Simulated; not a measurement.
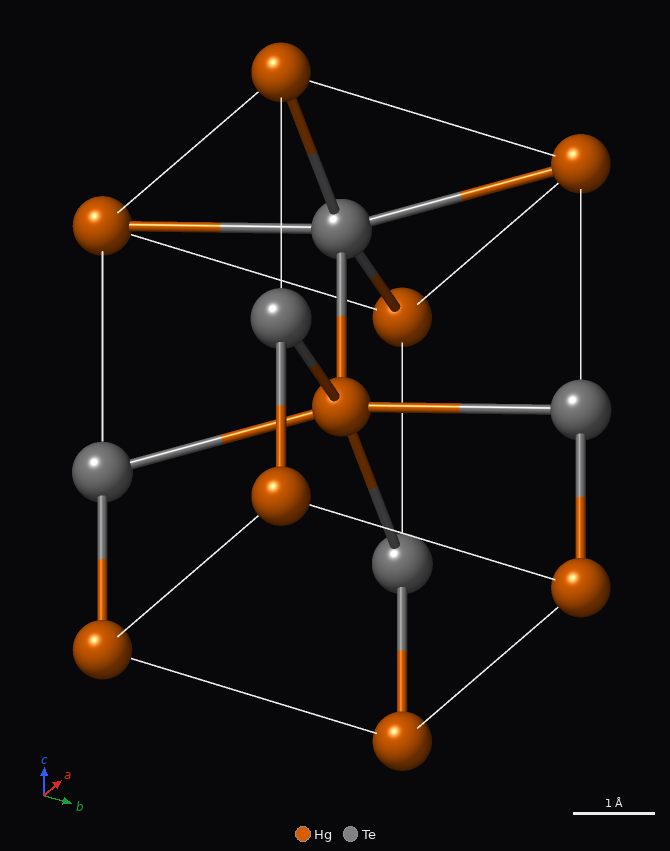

This ball-and-stick model is shown from a general direction. Atoms at the boundary of the conventional unit cell (the box) are drawn once for each face, edge or corner they touch. Cell: a = 4.352 Å, b = 4.352 Å, c = 6.154 Å, α = 90.00°, β = 90.00°, γ = 90.00°.

Describe the crystal.

The structure is one of HgTe. Space group: I4mm (No. 107). Lattice: body-centred tetragonal. In the cell are 2 Hg, 2 Te, which makes 2 formula units. About every Hg there are five Te in a distorted square pyramidal arrangement at about 2.6 to 3.1 Å. About every Te there are five Hg in a distorted square pyramidal arrangement at about 2.6 to 3.1 Å. The bonds build a three-dimensional framework.

The structure comes from a structure listed in the Materials Project. Earlier steps of the study may have refined or changed the cell and positions. It was set up as input for a calculation with the program.

Timing: the PBE single point behind this (2 atoms in its input) lasted 0.66 s of wall time on one thread (processor not recorded). Launch command: `dft run input.yaml --threads 1 --pin off --max-ram 1331MiB --backend cpu --events-out ev --progress --plain --runs-dir out`. The program was a development build.
